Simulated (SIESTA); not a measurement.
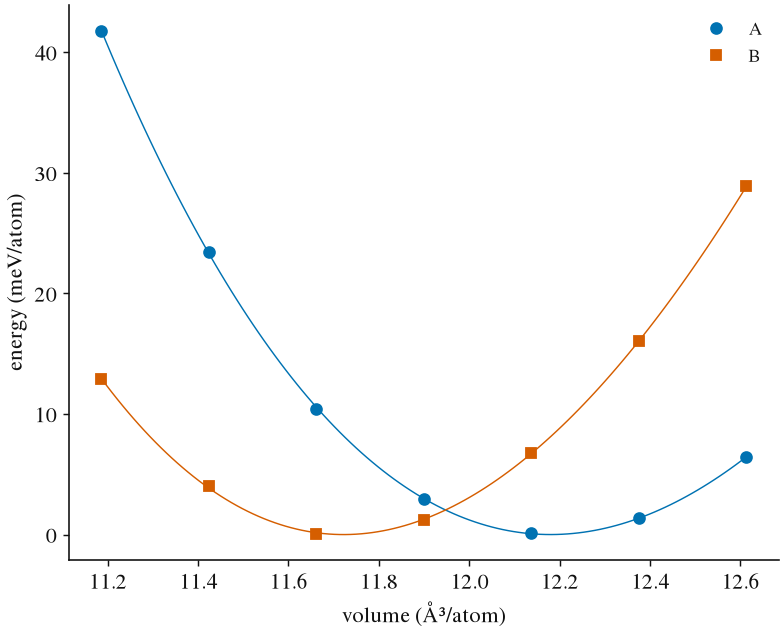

The figure compares two calculations of the energy against volume, each curve from its own zero. The first is for ZnO, space group P6_3mc (No. 186).

The cell holds 4 atoms.

Computed with SIESTA 5.4.2: DFT in numerical atomic orbitals with pseudopotentials, no spin polarisation; energies at scaled volumes of the given cell, shape and fractions fixed, counted from the fit's minimum, third-order Birch-Murnaghan fit. Level: PBE with D3(BJ).

- k mesh: 9×9×5
- occupations: Fermi–Dirac
- smearing width: 0.05 eV
- potentials: PseudoDojo 0.4 standard, converted to PSML
- program settings: basis DZP, mesh cutoff 800 Ry

In the second, the level changes from PBE with D3(BJ) to PBEsol with D3(BJ).

**Which of A and B is the second calculation, and what did the change do?**

B. The equilibrium volume falls from 12.18 to 11.72 Å³/atom (−3.8 %) and the bulk modulus rises from 142 to 156 GPa (+10 %).

For PBE with D3(BJ), limits of the calculation: mulliken charges of long orbitals; short basis over semicore shells; valence orbitals made in semicore potential; shape and atomic fractions are frozen while scaling, which makes layered, chain and framework solids too stiff.

For PBEsol with D3(BJ), limits of the calculation: short basis over semicore shells; valence orbitals made in semicore potential; shape and atomic fractions are frozen while scaling, which makes layered, chain and framework solids too stiff.

V0 and the bulk modulus come from third-order Birch–Murnaghan fits.

Wall time of the runs with 4 atoms in the input: PBE+D3(BJ) single point (7 runs), 39 to 44 s each; PBEsol+D3(BJ) equation of state, 3.7 min; PBE+D3(BJ) equation of state, 4.8 min. They ran on one thread of Arm Neoverse V1. This isn't a like-for-like benchmark. The hosts were shared with other jobs.
